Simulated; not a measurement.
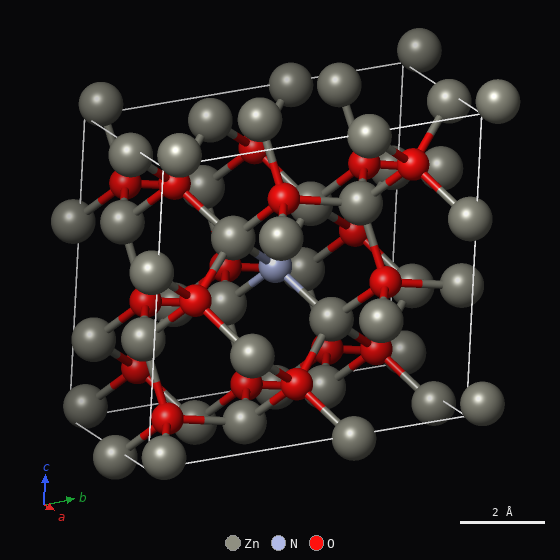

View slightly off an axis, drawn as a ball-and-stick model. The lines enclose the supercell; boundary atoms appear with their images. The host is ZnO, in a cell of 36 sites, and the cell is neutral.

Q: Find the defect and describe its site.

A: Nitrogen on an oxygen site (a substitutional impurity). It is bonded to four Zn in a tetrahedral arrangement at about 1.9 Å.

Theory: DFT PBE, scalar-relativistic, plane waves, PAW. Numerical settings: a cutoff energy of 420 eV, 2×2×2 k-mesh, Gaussian smearing of 0.01 eV, collinear spins.

Q: Does the calculation give a net moment?

A: Yes, a net moment of 1.0 μB per cell in this solution.

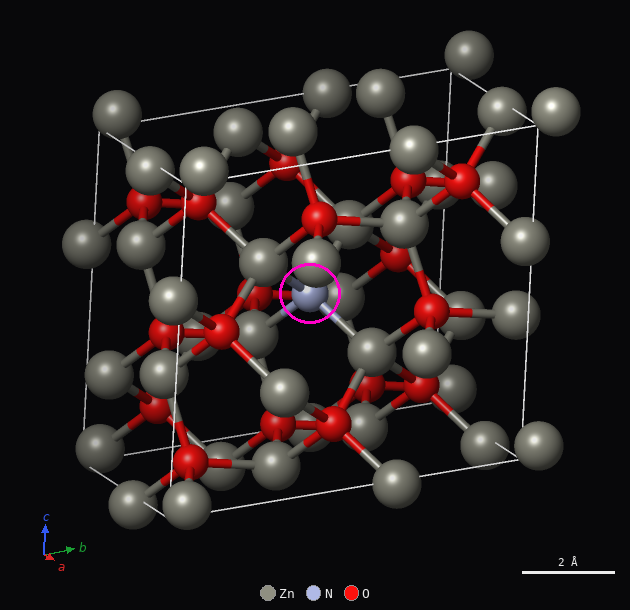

The same cell with a ring at the defect's site.

The atoms were relaxed in the host's cell with DFT PBE, scalar-relativistic, plane waves, PAW.

Cost: the PBE relaxation behind this (36 atoms in its input) needed 2.6 min of wall time on 4 threads of Intel Xeon 6975P-C (Granite Rapids), with a peak memory of 2.1 GiB. The machine was shared, so the time is rough. The program was a development build.
